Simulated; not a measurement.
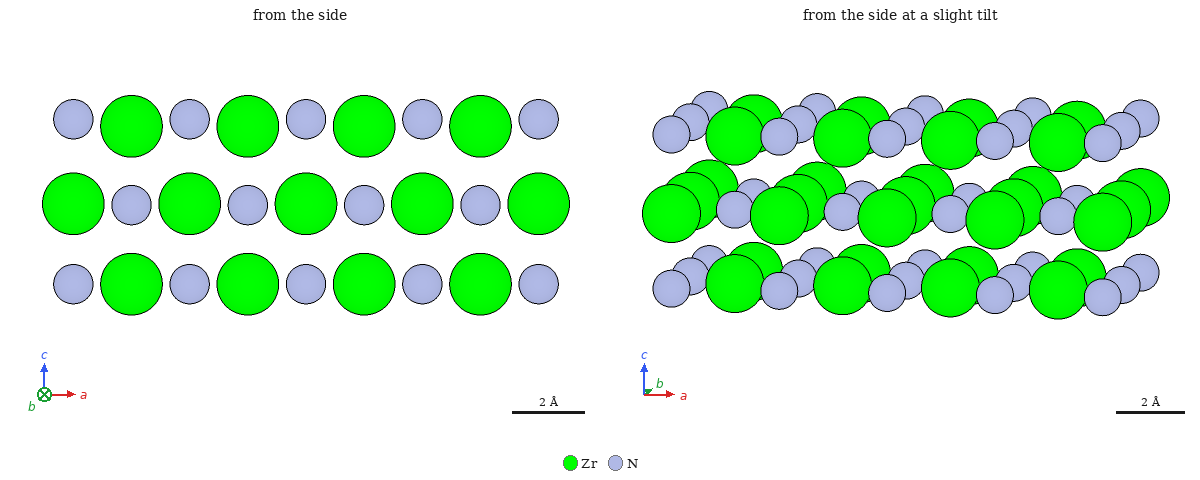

A spheres-only picture of a periodic slab, seen from the side and from the side at a slight tilt. The surface normal points up in side views; the vacuum is left out. 2×1 cells are drawn in the plane, with atoms at the edges repeated.

The cell holds 12 Zr, 12 N. The slab was cut from bulk ZrN (Fm-3m).

Which atoms form the outer planes?

Answer. The top face ends in N and Zr, the bottom face in N and Zr. The two faces are alike.

What height do the atoms span?

Answer. About 4.6 Å from the lowest to the highest atom.

Count the planes and say what each contains, starting at the top.

Answer. Three planes: ZrN / ZrN / ZrN.

On which plane does the slab lie?

Answer. (1 0 0).

It goes back to a structure based on an entry of the Crystallography Open Database, from which, or from its relaxed cell, a slab was cut. The atoms were relaxed in a fixed cell with the program, DFT PBE, scalar-relativistic, plane waves, PAW, but for eight held in place.

Some atoms or directions were held in place while the rest relaxed, and force components of up to 1.3 eV/Å remain.

Time and hardware: a run of the PBE relaxation behind this (24 atoms in its input) took 62 s of wall time on 4 threads of Arm Neoverse V2, with a peak memory of 1.6 GiB. Launch command: `dft run input.yaml --threads 4 --pin off --max-ram 10240MiB --backend cpu --events-out ev --progress --plain --runs-dir out`. The host was shared, and the program was a development build.
